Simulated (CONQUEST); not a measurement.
## TiAu: density-of-states run

System: TiAu (Pm-3m, 2 atoms in the cell).
Method: Kohn-Sham DFT of a periodic cell, BP86, PseudoDojo NC PBE, no spin polarisation (CONQUEST 1.3).

The structure derives from an entry of the Crystallography Open Database.

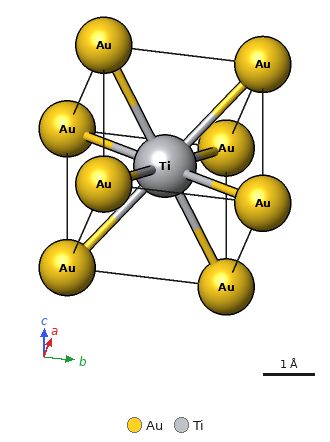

Figure 1. The input geometry (ball-and-stick view of the cell of the calculation, seen at an oblique angle).

**Input**
```
IO.Title TiAu
IO.Coordinates coords.dat
IO.FractionalAtomicCoords F
IO.Iprint 2
IO.Iprint_init 1
General.NumberOfSpecies 2
General.PseudopotentialType hamann
General.FunctionalType -106132
General.DifferentFunctional T
AtomMove.TypeOfRun static
AtomMove.FullStress T
Grid.GridCutoff 250
DM.SolutionMethod diagon
Diag.MPMesh T
Diag.GammaCentred T
Diag.MPMeshX 4
Diag.MPMeshY 4
Diag.MPMeshZ 4
Diag.kT 0.00183747
minE.SCTolerance 1e-6
SC.MaxIters 100
IO.AtomChargeOutput T
General.NeutralAtomProjector T
IO.writeDOS T
IO.write_proj_DOS T
IO.DumpChargeDensity T
IO.DumpTotPot T
%block ChemicalSpeciesLabel
1 196.970 Au
2 47.880 Ti
%endblock
```

Machine: 1 thread of AMD EPYC (Zen 5), 16 GiB of memory available, shared host.

Launch command:
```bash
Conquest, then PostProcessCQ with the Process lines added to Conquest_input
```

**Output**
```
Simulation cell dimensions:     6.1492 a0 x     6.1492 a0 x     6.1492 a0

      Atomic coordinates (a0)
         Atom         X         Y         Z  Species
            1    0.0000    0.0000    0.0000        1
            2    3.0746    3.0746    3.0746        2

         Monkhorst-Pack mesh:   4 x   4 x   4 gamma-centred
        This calculation includes non-local pseudopotentials,
         with a maximum core radius of      8.22691935

    Job title: TiAu
    Job to be run: static calculation

    Ground state search:
      Support functions represented with PAO basis
      1:1 PAO to SF mapping
      Non-spin-polarised electrons
      Solving for the K matrix using diagonalisation
      Using Fermi-Dirac smearing

    Integration grid size:     48 x   48 x   48

    Integration grid spacing:  0.128 a0 x 0.128 a0 x 0.128 a0

    Number of species:  2
    --------------------------------------------------------
    |   #  mass (au)  Charge (e)  SF Rad (a0)  NSF  Label  |
    --------------------------------------------------------
    |   1    196.970      19.000        7.302   10  Au     |
    |   2     47.880      12.000        8.455   10  Ti     |
    --------------------------------------------------------
          SCF tolerance:                 0.00000100
          SCF iterations:               100

    LibXC version:  6. 2. 2
    Using the GGA functional Becke 88
    Using the GGA functional Perdew 86

           radial cut-off to be used is taken to be max PAO cut-off radius for this species:    7.115108

           greatest ang. mom. for making density from PAOs:  2

           radial cut-off to be used is taken to be max PAO cut-off radius for this species:    8.226919

           greatest ang. mom. for making density from PAOs:  2
    Minimum blocs/proc is     1728. Maximum blocs/proc is     1728
    set_atom_dens: In set_atomic_density, electrons :      31.000000000000
 matrix_size & matrix_size_padH =           20          20

    Screened ion int: energy:    -162.308171153767 Ha

    new_SC_potl: Starting.  Tolerance:  0.10000E-05

    PulayMixSC: Starting Pulay mixing, A_up =  0.500 A_dn =  0.500
    PulayMixSC: Spin non-polarised calculation.
          Harris-Foulkes Energy            :      -207.665638536476109 Ha
          GroundState Energy (E-(1/2)TS)   :      -207.666113740549946 Ha
          Free Energy (E-TS)               :      -207.666588944623783 Ha
          DFT Total Energy                 :      -207.489017677445304 Ha
          Total number of electrons        :        30.999999999999812
    PulayMixSC: Pulay iteration     1 residual:              0.49233E-02
          Harris-Foulkes Energy            :      -207.647030067422804 Ha
          GroundState Energy (E-(1/2)TS)   :      -207.647384008181490 Ha
          Free Energy (E-TS)               :      -207.647737948940176 Ha
          DFT Total Energy                 :      -207.593990531754912 Ha
          Total number of electrons        :        31.000007908803980
    PulayMixSC: Pulay iteration     2 residual:              0.25448E-02
          Harris-Foulkes Energy            :      -207.624274148172418 Ha
          GroundState Energy (E-(1/2)TS)   :      -207.624604922705743 Ha
          Free Energy (E-TS)               :      -207.624935697239096 Ha
          DFT Total Energy                 :      -207.620358722345372 Ha
          Total number of electrons        :        31.000009164998843
    PulayMixSC: Pulay iteration     3 residual:              0.77753E-03
          Harris-Foulkes Energy            :      -207.625144585493473 Ha
          GroundState Energy (E-(1/2)TS)   :      -207.625571029433161 Ha
          Free Energy (E-TS)               :      -207.625997473372877 Ha
          DFT Total Energy                 :      -207.618169220713696 Ha
          Total number of electrons        :        31.000015533150020
    PulayMixSC: Pulay iteration     4 residual:              0.91371E-03
          Harris-Foulkes Energy            :      -207.623215563790609 Ha
          GroundState Energy (E-(1/2)TS)   :      -207.623567858810077 Ha
          Free Energy (E-TS)               :      -207.623920153829545 Ha
          DFT Total Energy                 :      -207.622294394141818 Ha
          Total number of electrons        :        31.000014767535855
    PulayMixSC: Pulay iteration     5 residual:              0.33968E-03
          Harris-Foulkes Energy            :      -207.622923806309728 Ha
          GroundState Energy (E-(1/2)TS)   :      -207.623274528749249 Ha
          Free Energy (E-TS)               :      -207.623625251188770 Ha
          DFT Total Energy                 :      -207.622920413064520 Ha
          Total number of electrons        :        31.000015476846773
    PulayMixSC: Pulay iteration     6 residual:              0.35873E-04
          Harris-Foulkes Energy            :      -207.622929575391510 Ha
          GroundState Energy (E-(1/2)TS)   :      -207.623278701712962 Ha
          Free Energy (E-TS)               :      -207.623627828034444 Ha
          DFT Total Energy                 :      -207.622919620708501 Ha
          Total number of electrons        :        31.000015432920485
    PulayMixSC: Pulay iteration     7 residual:              0.62710E-04
          Harris-Foulkes Energy            :      -207.622923383554479 Ha
          GroundState Energy (E-(1/2)TS)   :      -207.623273848958121 Ha
          Free Energy (E-TS)               :      -207.623624314361763 Ha
          DFT Total Energy                 :      -207.622922180582066 Ha
          Total number of electrons        :        31.000015742650266
    PulayMixSC: Pulay iteration     8 residual:              0.17232E-04
          Harris-Foulkes Energy            :      -207.622923241143894 Ha
          GroundState Energy (E-(1/2)TS)   :      -207.623273402937514 Ha
          Free Energy (E-TS)               :      -207.623623564731105 Ha
          DFT Total Energy                 :      -207.622923157270463 Ha
          Total number of electrons        :        31.000016492968911
    PulayMixSC: Pulay iteration     9 residual:              0.83866E-05
          Harris-Foulkes Energy            :      -207.622923407693548 Ha
          GroundState Energy (E-(1/2)TS)   :      -207.623273499111519 Ha
          Free Energy (E-TS)               :      -207.623623590529462 Ha
          DFT Total Energy                 :      -207.622923398526552 Ha
          Total number of electrons        :        31.000014359007260
    PulayMixSC: Pulay iteration    10 residual:              0.12723E-05
          Harris-Foulkes Energy            :      -207.622923322815495 Ha
          GroundState Energy (E-(1/2)TS)   :      -207.623273444002223 Ha
          Free Energy (E-TS)               :      -207.623623565188950 Ha
          DFT Total Energy                 :      -207.622923322814188 Ha
          Total number of electrons        :        31.000014508871654
    PulayMixSC: Pulay iteration    11 residual:              0.41845E-07
    PulayMixSC: Reached SCF tolerance of  0.41845E-07 after     11 iterations
      | Number of electrons      =        31.000015
      |* band energy as 2Tr[K.H] =       -38.956413284892712 Ha
      |  screened ion-ion energy =      -162.308171153767290 Ha
      |  Ha correction           =        -0.014199216706822 Ha
      |  XC correction           =        -6.344139549609925 Ha
      | GS Energy as E-(1/2)TS   =      -207.623273444002223 Ha
      | Free Energy as E-TS      =      -207.623623565188950 Ha
      |* Harris-Foulkes energy   =      -207.622923322815495 Ha
      |* DFT total energy        =      -207.622923322814188 Ha
      |  estimated accuracy      =        -0.000000000001307 Ha
    get_E_and_F: Change in energy during last step of electronic optimisation:  0.84878E-07

    BIBLIOGRAPHY: Please consider citing the following references in the conquest.bib file

    CONQUEST:         Bowler2002pt, Miyazaki2004, Nakata2020
    Basis:            Bowler2019
    DM:               Bowler:2006xr
    Pseudopotentials: Hamann2013, Bowler2019
    XC references from LibXC:

    Warnings written to file Conquest_warnings; please check
```

**File coords.dat**
```
    6.1491688095     0.0000000000     0.0000000000
    0.0000000000     6.1491688095     0.0000000000
    0.0000000000     0.0000000000     6.1491688095
2
  0.0000000000   0.0000000000   0.0000000000 1 T T T
  3.0745844048   3.0745844048   3.0745844048 2 T T T
```

**File PostProcessCQ.log**
```
CONQUEST charge density conversion and STM image simulation

D. R. Bowler (UCL) and A. Nakata (NIMS)

  Creating projected density of states (pDOS); also generating DOS

  Calculating density of states (DOS)
    Reading k-points from eigenvalues file, not setting from input file
    Fermi level:     -0.11651 Ha   (=    -3.170 eV)
  Reading bands between   -0.100E+13Ha and    0.100E+13Ha
  Bands     1 to    20 were written out by CONQUEST
  DOS lower limit set by user:     -0.71650 Ha
  DOS upper limit set by user:      0.28350 Ha
  Sigma set by user:     0.005000 Ha
  Dividing DOS into   301 bins of width     0.003467 Ha
 iDOS_low is    8.0000000000000000
  DOS between      -0.737 Ha and Ef integrates to       15.000 electrons
  DOS between      -0.737 Ha and       0.303 Ha integrates to       23.969 electrons

  Calculating projected density of states (DOS)
    Resolving in l
    Producing pDOS for all atoms in cell
  Opening block file: hilbert_make_blk.dat
  Original run on        1 processors
  Results of integrating pDOS between      -0.737 and       0.303 Ha (electrons per atom).
       Atom       Total        l=0        l=1        l=2
          1      11.163      1.463      0.006      9.694
          2       3.837      0.980      0.028      2.829
  Integrated pDOS:      15.000 electrons
```

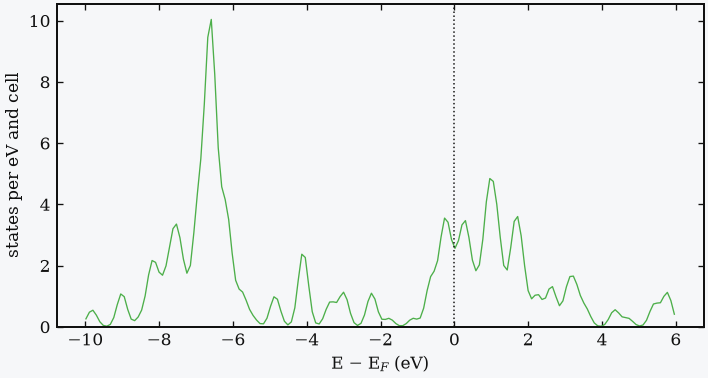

Figure 2. Density of states from the levels on the mesh of the run, whose fine structure reflects that mesh, with energies from the Fermi level of the run. At the top of the window the curve may fall because the computed bands end.

**Results in brief**

| quantity | value |
| --- | --- |
| outcome | converged |
| space group (tolerance 0.01 Å) | Pm-3m (221) |
| electrons treated | 31 |
| free energy | −5649.7266 eV |
| Fermi energy of the self-consistent step | −3.170 eV |
| gap on the k-point mesh | none (metallic) |
| wall time | 16 s |
| peak memory | 0.6 GiB |

Settings noted for this run: General.NeutralAtomProjector set to T. The settings depart from the standard set-up of this series, which can bear on the numbers. Further notes kept with the run: read_and_write: Functional in input file differs to pseudopotential but proceeding: -106132 101. Points of doubt noted for this run: potential of other functional; small atomic basis. Spin–orbit coupling is left out, which matters for Au.
